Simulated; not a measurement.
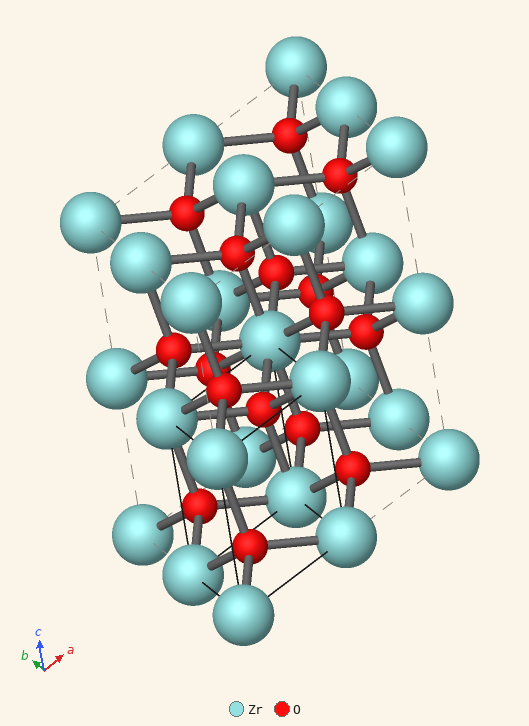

The crystal in a ball-and-stick representation, seen slightly off an axis. The simulation cell (solid box) is repeated to 2×2×2 cells.

The program read this input:
```yaml
crystal:
  lattice:
    - [0.0, 2.58253125, 2.58253125]
    - [2.535, 0.04753125, 2.535]
    - [2.535, 2.535, 0.04753125]
  atoms:
    - { symbol: Zr, position: [0.0, 0.0, 0.0] }
    - { symbol: O, position: [0.25, 0.25, 0.25] }
    - { symbol: O, position: [0.75, 0.75, 0.75] }
basis:
  ecutwfc: 500
kpoints:
  mp_grid: { grid: [8, 8, 8] }
hamiltonian:
  xc: r2scan
scf:
  occupations: { method: gaussian, width: 0.05 }
output:
  forces: true
  stress: true
  eigenvalues: true
```

Setup: DFT r2SCAN, scalar-relativistic, plane waves, PAW; 500 eV cutoff, k-grid 8×8×8, Gaussian smearing of 0.05 eV, no spin polarisation.

### How large a gap does the method give, if there is one?

An insulator at this level, with a gap of 3.93 eV on the k-mesh (the true edges may lie between mesh points, so the gap can be somewhat smaller).

### State the hydrostatic pressure.

The computed pressure is 3.4 GPa (compressed: it would expand).

Provenance: a structure as deposited in the Crystallography Open Database. The cell was then strained or its atoms displaced on purpose. The program was used for an electronic-structure calculation on it.

The r2SCAN single point behind this (3 atoms in its input) took 13 s (wall time) on one thread (processor not recorded). The program was a development build.
